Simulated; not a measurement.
**Run report: In2Ge2O7, band-structure calculation (part 2 of 2)**

Continued. System: In2Ge2O7 (C2/m, 11 atoms in the cell). Method: DFT, HSE06, plane waves, PAW, no spin polarisation; cutoff 420 eV, 4×4×4 k-mesh, fixed occupations. The structure derives from a Materials Project entry. The geometry comes from this level: r2SCAN.

Geometry of the input (Å; fractional positions):
```
3.3505  -4.4115  -0.0012
3.3505  4.4115  -0.0012
-1.0663  0.0000  4.8280
In 0.3072  0.6928  0.0000
In 0.6928  0.3072  0.0000
Ge 0.7662  0.7662  0.5930
Ge 0.2338  0.2338  0.4070
O  0.4053  0.0745  0.2116
O  0.9255  0.5947  0.7884
O  0.5947  0.9255  0.7884
O  0.0745  0.4053  0.2116
O  -0.0000  -0.0000  0.5000
O  0.4087  0.4087  0.7269
O  0.5913  0.5913  0.2731
```

Output, continued
```
--- Forces (eV/Å), atoms counted from 1 ---
  atom   1  In     0.00000000    -0.02273876     0.00000000
  atom   2  In    -0.00000000     0.02273876    -0.00000000
  atom   3  Ge    -0.00185280    -0.00000000     0.01048394
  atom   4  Ge     0.00185280     0.00000000    -0.01048394
  atom   5  O     -0.03940951     0.05606616    -0.01915999
  atom   6  O      0.03940951     0.05606616     0.01915999
  atom   7  O      0.03940951    -0.05606616     0.01915999
  atom   8  O     -0.03940951    -0.05606616    -0.01915999
  atom   9  O      0.00000000     0.00000000    -0.00000000
  atom  10  O     -0.01503404     0.00000000    -0.03567616
  atom  11  O      0.01503404     0.00000000     0.03567616
  max |Σ_I F_I| component: 6.94e-18 eV/Å
--- Stress (GPa, compression-positive) ---
       -0.699058       0.000000      -0.102732
        0.000000      -0.456767      -0.000000
       -0.102732      -0.000000      -0.183779
  P = ⅓ Tr σ = -0.4465 GPa (-4.465 kbar)
--- Band table (eV; the first three rows and the last of 24) ---
  k-point 0: bands = ["-20.4062", "-20.2605", "-20.2286", "-20.2237", "-20.2223", "-20.2214", "-20.0016", "-19.9889", "-19.9790", "-19.9728", "-14.8756", "-13.4554", "-12.9667", "-12.9351", "-12.7992", "-12.6900", "-12.6809", "-7.9750", "-7.8662", "-7.8637", "-7.7706", "-7.7386", "-7.7337", "-7.7320", "-7.7031", "-7.6509", "-7.4301", "-2.3719", "-1.9977", "-0.1897", "0.9214", "0.9545", "1.2166", "2.1264", "2.1494", "2.4292", "2.8256", "3.2287", "3.5249", "3.6652", "4.0937", "4.3408", "4.3572", "4.7187", "4.7601", "4.8564", "4.8867", "5.2595", "9.1272", "13.8739", "14.7412", "14.8032", "15.1719", "15.3741"]
  k-point 1: bands = ["-20.4058", "-20.2608", "-20.2285", "-20.2245", "-20.2239", "-20.2208", "-20.0015", "-19.9889", "-19.9787", "-19.9726", "-14.7240", "-13.5416", "-13.0928", "-12.9381", "-12.8970", "-12.7241", "-12.5482", "-7.9653", "-7.8720", "-7.8567", "-7.8377", "-7.7687", "-7.7370", "-7.7287", "-7.7025", "-7.5018", "-7.4179", "-2.6584", "-1.3834", "-0.0960", "0.6233", "0.7517", "1.2686", "1.8154", "1.9302", "2.5716", "2.7854", "3.2516", "3.4528", "3.9033", "4.0948", "4.2980", "4.4544", "4.5222", "4.8149", "4.8471", "5.0533", "5.1789", "10.1949", "13.7768", "13.9600", "14.6332", "15.5091", "15.6461"]
  k-point 2: bands = ["-20.4055", "-20.2611", "-20.2283", "-20.2255", "-20.2250", "-20.2204", "-20.0014", "-19.9889", "-19.9783", "-19.9723", "-14.5032", "-13.7297", "-13.2530", "-12.8952", "-12.8728", "-12.7724", "-12.5000", "-7.9758", "-7.8947", "-7.8485", "-7.8316", "-7.7610", "-7.7556", "-7.7284", "-7.7020", "-7.4064", "-7.4054", "-2.8911", "-0.2924", "0.1775", "0.1871", "0.3394", "0.7509", "1.7114", "1.9430", "2.4726", "2.4730", "3.0476", "3.7311", "4.0460", "4.1754", "4.2578", "4.5558", "4.6861", "4.7131", "4.9698", "5.0906", "5.2294", "11.5716", "12.6065", "14.1434", "14.3965", "15.6558", "16.2875"]
  k-point 23: bands = ["-20.4052", "-20.2623", "-20.2275", "-20.2255", "-20.2252", "-20.2214", "-20.0009", "-19.9892", "-19.9785", "-19.9720", "-14.5423", "-13.6343", "-13.0672", "-13.0573", "-12.7817", "-12.6828", "-12.6810", "-7.9778", "-7.9656", "-7.9158", "-7.8806", "-7.8049", "-7.6973", "-7.6926", "-7.6213", "-7.6019", "-7.5583", "-2.5597", "-0.7129", "-0.4798", "-0.1526", "1.7635", "1.8465", "1.9158", "2.2371", "2.6627", "2.9391", "2.9763", "3.3638", "3.5868", "3.9051", "4.1882", "4.3331", "4.4438", "4.4563", "4.8050", "4.9797", "5.0851", "11.9870", "12.4543", "13.2650", "15.4354", "15.5179", "15.5270"]
```

File bands.tsv
```
# k_distance	band_0	band_1	band_2	band_3	band_4	band_5	band_6	band_7	band_8	band_9	band_10	band_11	band_12	band_13	band_14	band_15	band_16	band_17	band_18	band_19	band_20	band_21	band_22	band_23	band_24	band_25	band_26	band_27	band_28	band_29	band_30	band_31	band_32	band_33	band_34	band_35	band_36	band_37	band_38	band_39	band_40	band_41	band_42	band_43	band_44	band_45	band_46	band_47	band_48	band_49	band_50	band_51	band_52	band_53
# fermi_ev = 5.259498
# lock_threshold_ev = 1e-6
# [0, 0, 0] at k_distance = 0.000000
# [-0.5, 0.5, 0] at k_distance = 0.712132
# [-0.5, 0.5, 0.5] at k_distance = 1.362882
# [0, 0, 0.5] at k_distance = 2.075013
# [-0.5, 0, 0.5] at k_distance = 2.672793
# [-0.5, 0, 0] at k_distance = 3.323543
# levels_relative_to = fermi_ev
# free_energy_ev = -23766.517152
# largest_residual_norms_ev = 3.085e-4 4.107e-4 3.382e-4 3.815e-4 3.625e-4 2.957e-4 4.005e-4 4.487e-4 4.067e-4 4.599e-4 2.018e-4 1.943e-4 2.637e-4 3.035e-4 2.967e-4 3.299e-4 3.143e-4 2.930e-4 3.211e-4 3.776e-4 4.751e-4 5.037e-4 4.153e-4 4.393e-4 3.220e-4 3.039e-4 2.295e-4 7.404e-4 6.385e-4 1.000e-3 1.199e-3 1.110e-3 9.637e-4 1.054e-3 1.291e-3 1.390e-3 1.090e-3 9.840e-4 1.245e-3 1.586e-3 1.301e-3 1.423e-3 1.539e-3 1.328e-3 9.782e-4 1.063e-3 1.687e-3 1.299e-3 1.192e-3 1.153e-3 1.302e-3 1.324e-3 1.242e-3 1.630e-3
0.000000	-25.665714	-25.519965	-25.488125	-25.483212	-25.481803	-25.480856	-25.261074	-25.248363	-25.238489	-25.232326	-20.135133	-18.714880	-18.226175	-18.194647	-18.058692	-17.949483	-17.940376	-13.234478	-13.125718	-13.123211	-13.030053	-12.998087	-12.993183	-12.991537	-12.962549	-12.910404	-12.689632	-7.631410	-7.257197	-5.449233	-4.338080	-4.305045	-4.042893	-3.133075	-3.110095	-2.830288	-2.433873	-2.030830	-1.734622	-1.594257	-1.165796	-0.918690	-0.902266	-0.540757	-0.499432	-0.403136	-0.372798	0.000000	3.867745	8.614389	9.481705	9.543654	9.912379	10.114567
0.712132	-25.664145	-25.520478	-25.487645	-25.484796	-25.483718	-25.480830	-25.260504	-25.248514	-25.238701	-25.232089	-19.804358	-18.929006	-18.458857	-18.297912	-18.220580	-17.819557	-17.819068	-13.253271	-13.202404	-13.167061	-13.134271	-13.099886	-12.956654	-12.951794	-12.826991	-12.694534	-12.628899	-8.128073	-6.098912	-5.002703	-4.784452	-4.257076	-4.024365	-3.477324	-3.362885	-3.223398	-2.240320	-1.968425	-1.871335	-1.854893	-1.018276	-0.957891	-0.848344	-0.721983	-0.634051	-0.550899	-0.271489	-0.238526	7.191599	7.644467	8.299599	8.645004	10.361941	10.860841
1.362882	-25.664704	-25.521814	-25.486992	-25.485026	-25.484683	-25.480941	-25.260400	-25.248727	-25.238007	-25.231517	-19.801786	-18.893811	-18.326735	-18.316793	-18.041213	-17.942284	-17.940524	-13.237323	-13.225061	-13.175279	-13.140065	-13.064440	-12.956807	-12.952072	-12.880765	-12.861436	-12.817751	-7.819211	-5.972439	-5.739326	-5.412057	-3.495978	-3.412998	-3.343727	-3.022440	-2.596804	-2.320432	-2.283240	-1.895683	-1.672688	-1.354348	-1.071318	-0.926374	-0.815728	-0.803151	-0.454534	-0.279811	-0.174438	6.727471	7.194820	8.005485	10.175931	10.258370	10.267501
2.075013	-25.664950	-25.520638	-25.487749	-25.484973	-25.484504	-25.479908	-25.260849	-25.248388	-25.237844	-25.231773	-19.762735	-18.989199	-18.512530	-18.154737	-18.132307	-18.031939	-17.759531	-13.235294	-13.154174	-13.108042	-13.091087	-13.020516	-13.015054	-12.987893	-12.961462	-12.665915	-12.664907	-8.150604	-5.551935	-5.081987	-5.072419	-4.920064	-4.508646	-3.548145	-3.316470	-2.786911	-2.786499	-2.211936	-1.528386	-1.213490	-1.084083	-1.001648	-0.703709	-0.573399	-0.546426	-0.289692	-0.168915	-0.030082	6.312117	7.346999	8.883876	9.136988	10.396297	11.027989
2.672793	-25.672768	-25.509788	-25.488364	-25.486530	-25.484321	-25.480501	-25.257082	-25.252161	-25.240257	-25.229109	-19.514969	-19.336121	-18.570982	-18.177203	-18.046061	-17.974404	-17.676836	-13.256062	-13.219687	-13.139783	-13.111308	-13.062336	-13.005536	-12.948307	-12.935973	-12.795203	-12.583498	-7.896031	-6.394724	-5.660342	-5.180722	-4.116136	-3.564374	-3.060867	-2.936811	-2.726616	-2.705504	-2.334284	-1.740686	-1.498406	-1.327648	-1.097666	-0.716577	-0.568785	-0.515290	-0.419683	-0.348265	-0.262648	7.162797	7.224423	8.097858	9.204760	9.630296	10.445706
3.323543	-25.672364	-25.510038	-25.488671	-25.484418	-25.483818	-25.480308	-25.257230	-25.252056	-25.241000	-25.229590	-19.572517	-19.550293	-18.365963	-18.179327	-18.006450	-17.989297	-17.583105	-13.288109	-13.192953	-13.129095	-13.113672	-13.088174	-12.989510	-12.921241	-12.888220	-12.740064	-12.630267	-8.228755	-6.437266	-4.919576	-4.534675	-4.233648	-4.033921	-3.613982	-3.374359	-3.136978	-2.254400	-2.143689	-1.466748	-1.377336	-1.203249	-1.173990	-1.049901	-0.799205	-0.581157	-0.443939	-0.281596	-0.117993	6.500855	6.908401	8.958791	9.408834	9.984171	10.540921
```

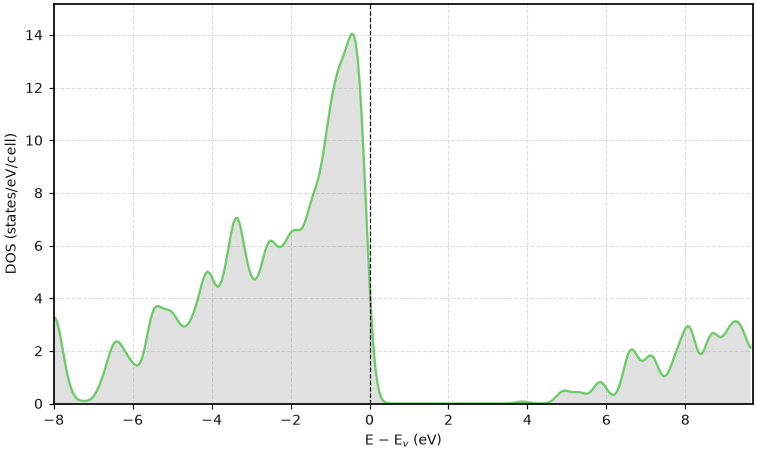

Density of states (the curve is built from the levels of the k mesh with Gaussians 0.4 eV wide, which also blur the band edges), with energies from the valence-band top. There is a gap of 3.87 eV on the k-point mesh. Small ripples come from the finite k-point mesh.

Results in brief

| quantity | value |
| --- | --- |
| outcome | converged |
| space group (tolerance 0.01 Å) | C2/m (12) |
| electrons treated | 96 |
| free energy | −23766.5172 eV |
| Fermi energy | 5.259 eV |
| gap on the k-point mesh | 3.87 eV |
| pressure | −0.45 GPa |
| largest force (length of the vector) | 0.071 eV/Å |
| wall time | 62 s (CPU time 1.8 min) |
| peak memory | 3.6 GiB |

The program warns: the exchange loop's threshold is looser than advised for the stress; the SCF threshold is looser than advised for the printed stress.

Hardware used: one NVIDIA H100 GPU, with 2 threads of AMD EPYC 7R13 (Zen 3). The host was shared, and the program was a development build.
